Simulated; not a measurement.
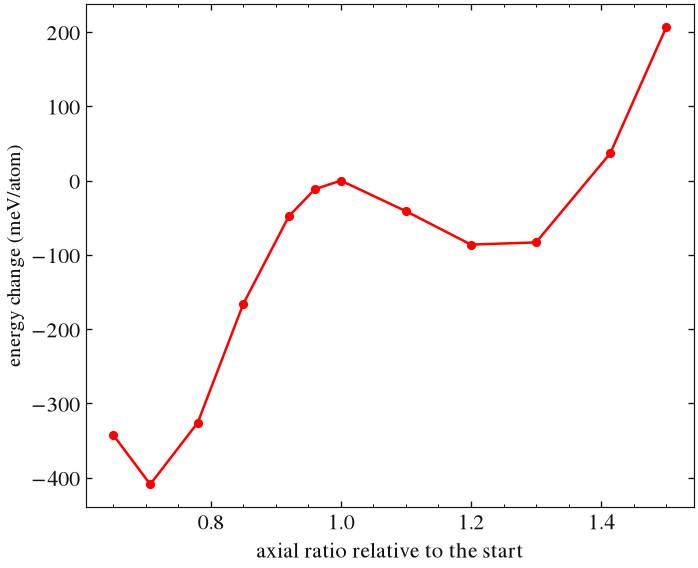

Plotted: energy change against relative axial ratio for Mo, space group Fm-3m (No. 225).

Starting cell:
```
CELL_PARAMETERS angstrom
0.00000 2.01500 2.01500
2.01500 0.00000 2.01500
2.01500 2.01500 0.00000
ATOMIC_POSITIONS crystal
Mo 0.00000 0.00000 0.00000
```

Calculation: deformation of a crystal at fixed volume, lengths along the axis scaled against those across it, fractional coordinates fixed, by plane-wave density functional theory with PAW datasets, free energies less that of the undisturbed cell, pressure positive in compression; scalar-relativistic. Level: PBE, no spin polarisation.

wave cutoff 420 eV; k mesh 22×22×22; occupations Gaussian; smearing width 0.15 eV; k shift (0, 0, 0) (mesh steps); start as given; path tetragonal; axis direction (0, 0, 1) (Cartesian unit vector).

From this curve and the settings, what does the calculation give for the pressure at the same points?

The pressure goes from −7.7 GPa at relative axial ratio 0.650 to 6.5 GPa at 1.500, not monotonically, with a low of −8.5 GPa at 0.707, and changes sign near 1.36.

```tsv
axial ratio relative to the start	pressure (GPa)
0.650	-7.7
0.707	-8.5
0.780	-7.5
0.850	-5.5
0.920	-4.7
0.960	-4.7
1.000	-4.8
1.100	-4.5
1.200	-3.8
1.300	-2.2
1.414	1.8
1.500	6.5
```

Note: reference crystal is not relaxed.

Time and hardware: 12 of the runs behind this (PBE single point) needed 1.3 to 4.8 s of wall time each (median 3.4 s), on one thread (processor not recorded). Launch command: `dft run input.yaml --threads 1 --pin off --max-ram 1228MiB --backend cpu --events-out ev --progress --plain --runs-dir out`. The program was a development build.
